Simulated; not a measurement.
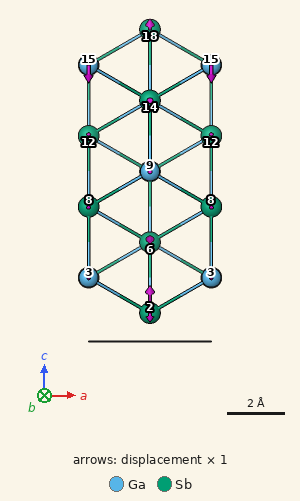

A relaxation of a slab of composition GaSb (cut from the F-43m phase). The starting structure is drawn; purple arrows show the displacements, at their true length.

The picture is a ball-and-stick view of the cell of the calculation, outlined in the plane, without the vacuum (origin shifted), seen along the b axis.

Case: (2 1 1) slab, atoms relaxed. The slab is the (2 1 1) face of GaSb.

The calculation used DFT PBEsol, scalar-relativistic, plane waves, PAW.

Input file:
```yaml
crystal:
  lattice:
    - [4.3212908972, 0.0, 0.0]
    - [0.0, 10.5849577283, 0.0]
    - [0.0, 0.0, 24.979593851]
  atoms:
    - { symbol: Ga, position: [0.5, 0.6666666667, 0.3002450738] }
    - { symbol: Sb, position: [0.5, 0.4166666667, 0.3002450738] }
    - { symbol: Ga, position: [0.0, 0.3333333333, 0.3501838054] }
    - { symbol: Sb, position: [0.0, 0.0833333333, 0.3501838054] }
    - { symbol: Ga, position: [0.5, 0.0, 0.4001225369] }
    - { symbol: Sb, position: [0.5, 0.75, 0.4001225369] }
    - { symbol: Ga, position: [0.0, 0.6666666667, 0.4500612685] }
    - { symbol: Sb, position: [0.0, 0.4166666667, 0.4500612685] }
    - { symbol: Ga, position: [0.5, 0.3333333333, 0.5] }
    - { symbol: Sb, position: [0.5, 0.0833333333, 0.5] }
    - { symbol: Ga, position: [0.0, 0.0, 0.5499387315] }
    - { symbol: Sb, position: [0.0, 0.75, 0.5499387315] }
    - { symbol: Ga, position: [0.5, 0.6666666667, 0.5998774631] }
    - { symbol: Sb, position: [0.5, 0.4166666667, 0.5998774631] }
    - { symbol: Ga, position: [0.0, 0.3333333333, 0.6498161946] }
    - { symbol: Sb, position: [0.0, 0.0833333333, 0.6498161946] }
    - { symbol: Ga, position: [0.5, 0.0, 0.6997549262] }
    - { symbol: Sb, position: [0.5, 0.75, 0.6997549262] }
basis:
  ecutwfc: 420
kpoints:
  mp_grid: { grid: [8, 4, 1] }
hamiltonian:
  xc: pbesol
scf:
  occupations: { method: gaussian, width: 0.1 }
output:
  forces: true
  eigenvalues: true
  write_density: true
  write_potential: true
  elf: true
  volumetric_format: npy
relax:
  adjacent_minimum: "off"
  f_tol: 0.02
  max_steps: 60
efield:
  axis: 3
  dipole_correction: true
  ramp_width: 0.04
```

Command:
```bash
dft run input.yaml --threads 2 --pin off --max-ram 5120MiB --backend cpu --events-out ev --progress --plain --runs-dir out
```

**Atoms of which element are displaced furthest, and by how much?**

Gallium: up to 1.19 Å, against 0.48 Å for antimony.

**Describe the change and its energy.**

The atom that moves furthest relative to the layer's centre is Ga1 (1.19 Å at 34° to the normal (+c side)). Largest moves by element: Ga 1.19 Å, Sb 0.48 Å. The cell doesn't change. Among the contacts that change: Ga1–Sb2 2.646 → 2.499 Å, Ga5–Sb6 2.646 → 2.777 Å, Ga17–Sb18 2.646 → 2.521 Å, Sb2–Ga3 2.646 → 2.727 Å. Among the angles between lasting bonds that change: Sb2–Ga1–Sb6 109.5° → 169.1°, Ga13–Sb18–Ga17 109.5° → 77.0°, Ga1–Sb2–Ga3 109.5° → 86.5°. The energy falls by 1.407 eV per cell of the calculation in 11 accepted moves (13 points after the start). The largest force component goes from 0.86 to 0.0095 eV/Å. The line search rejected the trial step at point 10 of the run, counted from 0. 1 step only repeated the SCF at the same geometry.

Run time: the PBEsol relaxation behind this (18 atoms in its input) took 13 min on 2 threads of AMD EPYC 9R45 (Zen 5), with a peak memory of 3.3 GiB. The host was shared, and the program was a development build.
